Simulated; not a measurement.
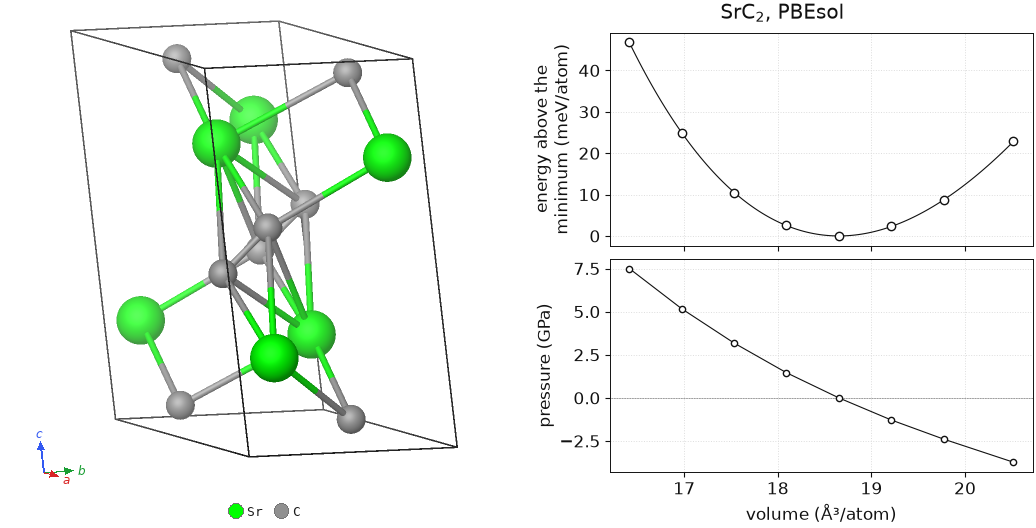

Calculation: third-order Birch-Murnaghan fit to density functional energies at scaled volumes of the given relaxed cell, shape and atoms relaxed at each volume (as far as symmetry leaves them free); energies count from the fitted minimum; plane waves with PAW datasets, Γ-centred k mesh. Level: PBEsol, no spin polarisation.

```
       setting     value
   wave cutoff    420 eV
        k mesh     8×8×4
   occupations  Gaussian
smearing width   0.02 eV
```

Starting cell:
```
CELL_PARAMETERS angstrom
3.47748 -2.18387 -0.01957
3.47748 2.18387 -0.01957
-2.28685 0.00000 7.38092
ATOMIC_POSITIONS crystal
Sr 0.82527 0.17473 0.25000
Sr 0.17473 0.82527 0.75000
C 0.13030 0.42315 0.05901
C 0.57685 0.86970 0.44099
C 0.86970 0.57685 0.94099
C 0.42315 0.13030 0.55901
```

Caption: Energy above the minimum and pressure against volume for SrC₂, space group C2/c (No. 15). The conventional cell is drawn beside the plot.

A third-order Birch–Murnaghan fit gives V0 = 18.65 Å³/atom, B0 = 45.6 GPa and B′ = 3.7. The energy above the minimum is 46.8 meV/atom at volume 16.414 Å³/atom and 22.9 meV/atom at 20.517 Å³/atom; the lowest computed point is at volume 18.652 Å³/atom (0.0 meV/atom). The pressure falls from 7.50 GPa at volume 16.414 Å³/atom to −3.73 GPa at 20.517 Å³/atom, and changes sign near 18.65 Å³/atom.

Wall times with 6 atoms in the input, where recorded: PBEsol cell relaxation, 86 s on one thread of Intel Xeon Platinum 8259CL (Skylake/Cascade Lake); PBEsol fixed-volume relaxation (7 runs), 88 s to 2.2 min each on one thread of Arm Neoverse V1. Each time covers all that its run computed. The hosts were shared, so the times are rough. The program was a development build.
